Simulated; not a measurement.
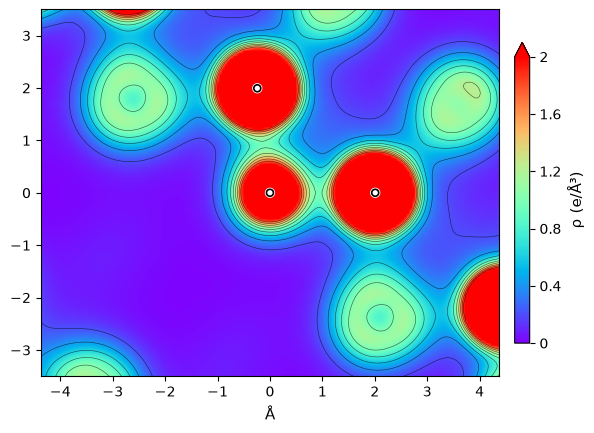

A point defect in WS2, in a 48-site supercell (relaxed): valence pseudo-density, on a plane through the defect site (centre) and two of its neighbours; periodic copies of the defect may show near the edges. Circles mark nuclei.

Host space group R3m; k mesh 2×1×1, Gaussian smearing of 0.05 eV; spin-polarised. Periodic copies of the defect are only 6.3 Å apart, so its states may overlap. The defect started at one place with small seeded moments; other sites and spin states weren't tried.

The calculation used an electronic-structure code, DFT PBE, scalar-relativistic, plane waves, PAW.

Which defect is it: a sulfur vacancy, a tungsten vacancy or N on a sulfur site?

N on a sulfur site: the site holds an atom whose density differs from that of its host twins. Counted by group (filled d shells left out), the cell holds 1 valence electron fewer than the perfect one, and no moment. The electron count is odd, yet no moment remains: both spins share partly filled bands (by smearing, or filled at some k-points only), which isn't shown to be the ground state.

Run times: 3 timed runs behind this (inputs of 48 atoms) needed 12 s to 4.8 min of wall time each, on 4 threads of Arm Neoverse N1. Launch command: `dft run input.yaml --threads 4 --pin off --max-ram 10240MiB --backend cpu --events-out ev --progress --plain --runs-dir out`. The machines were shared, so the times are rough. The program was a development build.
